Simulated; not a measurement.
System: KCrO₂, space group R-3m (No. 166).

Structure:
```
K Cr O
1.0
     1.53378    0.88553    5.87852
    -1.53378    0.88553    5.87852
     0.00000   -1.77106    5.87852
K Cr O
1 1 2
Direct
  0.00000 0.00000 0.00000
  0.50000 0.50000 0.50000
  0.22369 0.22369 0.22369
  0.77631 0.77631 0.77631
```

Input of one of the runs behind the figure:
```
crystal:
  lattice:
    - [1.5338793816, 0.8855856739, 5.8777896246]
    - [-1.5338793816, 0.8855856739, 5.8777896246]
    - [0.0, -1.7711713478, 5.8777896246]
  atoms:
    - { symbol: K, position: [0.0, 0.0, 0.0] }
    - { symbol: Cr, position: [0.5, 0.5, 0.5], spin: 2.79 }
    - { symbol: O, position: [0.223642096, 0.223642096, 0.223642096] }
    - { symbol: O, position: [0.776357904, 0.776357904, 0.776357904] }
basis:
  ecutwfc: 420
  ecutrho_ratio: 4
kpoints:
  mp_grid: { grid: [10, 10, 10] }
hamiltonian:
  xc: pbesol
  hubbard:
    sites:
      - { species: Cr, l: d, u_eff: 3.7, starting_ns: start.occupation_matrices }
    ns_hold: { iters: 6 }
scf:
  occupations: { method: gaussian, width: 0.05 }
  lower_state_search: "off"
output:
  forces: true
  stress: true
  eigenvalues: true
  populations: true
magnetization:
  spin_polarized: true
relax:
  f_tol: 0.01
  max_steps: 40
  cell: { stress_tol: 0.1, fix: [volume] }
```

Run as:
```bash
dft run input.yaml --threads 4 --pin off --max-ram 8192MiB --backend cpu --events-out ev --progress --plain --runs-dir out
```

Calculation: plane-wave density functional theory, PAW datasets, Gaussian smearing 0.05 eV: equation of state, the given zero-pressure cell scaled in volume with shape and atoms relaxed. Level: PBEsol, collinear spin. Hubbard U_eff: Cr 3.7 eV. The state reached is ferromagnetic.

| setting | value |
| --- | --- |
| exact exchange fraction | 0 |
| fraction rule | fixed |
| exchange screening | 0 1/Å |
| wave cutoff | 420 eV |
| k mesh | 10×10×10 |

V(given) is 11.98 Å³/atom.

What does the calculation give for the energy above the given cell and pressure against V/V(given)? The V/V(given) takes the values 0.96, 0.98, 1.00, 1.02, 1.04.

The energy above the given cell is 7.93 meV/atom at V/V(given) 0.96 and 6.84 meV/atom at 1.04; the lowest computed point is at V/V(given) 1.00 (0.00 meV/atom), and no other minimum shows. The pressure falls from 5.52 GPa at V/V(given) 0.96 to −4.40 GPa at 1.04, and changes sign near 1.00. The bulk modulus is 123 GPa. The bulk modulus pressure slope is 4.45.

```csv
V/V(given),energy above the given cell (meV/atom),pressure (GPa)
0.96,7.93,5.52
0.98,1.92,2.60
1.00,0.00,0.00
1.02,1.77,-2.33
1.04,6.84,-4.40
```

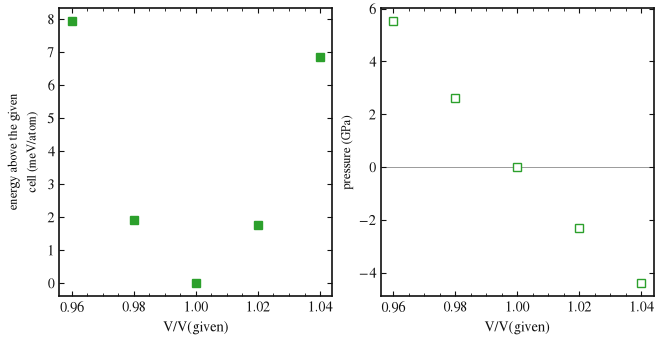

Limits of the calculation: state of the open shells carried from another run.

Cost: 5 of the runs behind this (PBEsol+U fixed-volume relaxation; inputs of 4 atoms) took 22 to 28 s of wall time each (median 27 s), on 4 threads of Arm Neoverse V1. The hosts were shared, so the times are rough. The program was a development build.
